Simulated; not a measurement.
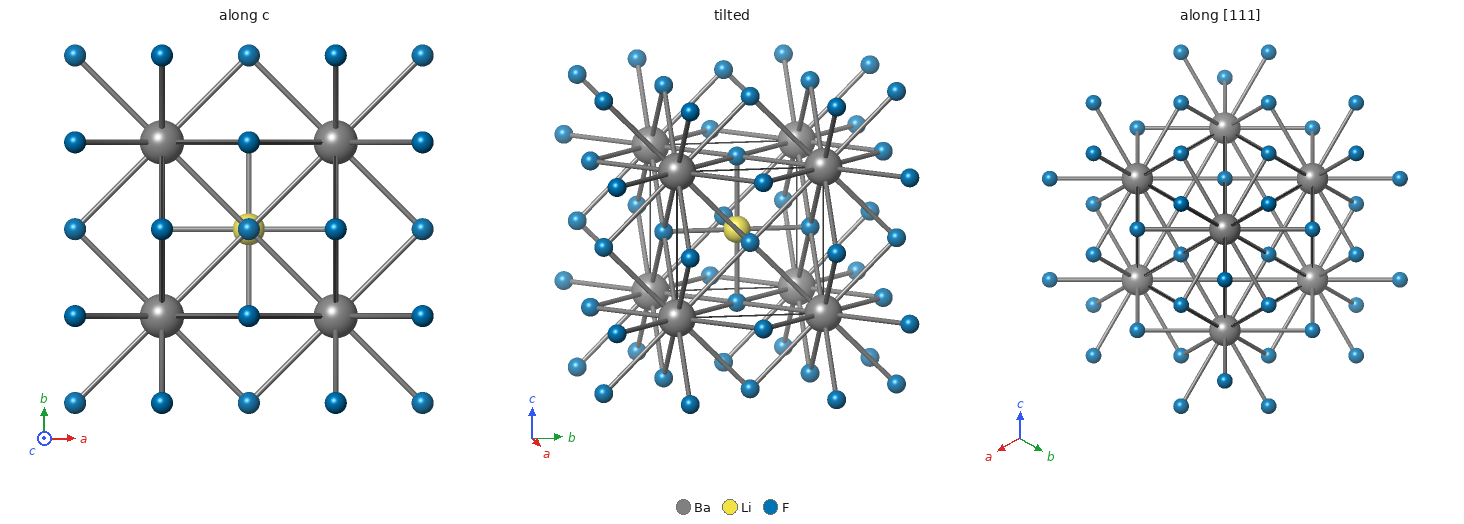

Structure drawing (ball-and-stick), viewed along the c axis, slightly off an axis and along [111]. The conventional unit cell is outlined; an atom on or near a face, edge or corner is repeated at each equivalent position. A few atoms beyond the faces are included.

Describe the arrangement of the atoms.

Its composition is BaLiF₃. Space group Pm-3m (No. 221), lattice primitive cubic. This arrangement goes by the name cubic perovskite. With Z = 1, the cell contains 1 Ba, 1 Li, 3 F. Ba bonds to twelve F in a cuboctahedral arrangement. Around each Li lie six F in an octahedral arrangement. The F atoms are each bonded to four Ba and two Li in a distorted octahedral arrangement. The bonds build a three-dimensional framework.

Origin of the cell: a structure listed in the Materials Project. The structure drawn was relaxed with the program, DFT, PBEsol, plane waves, PAW.

Timing: the PBEsol relaxation behind this (5 atoms in its input) took 3.6 s (wall time) on 2 threads of AMD EPYC 7R13 (Zen 3), with a peak memory of 0.49 GiB. The host was shared, and the program was a development build.
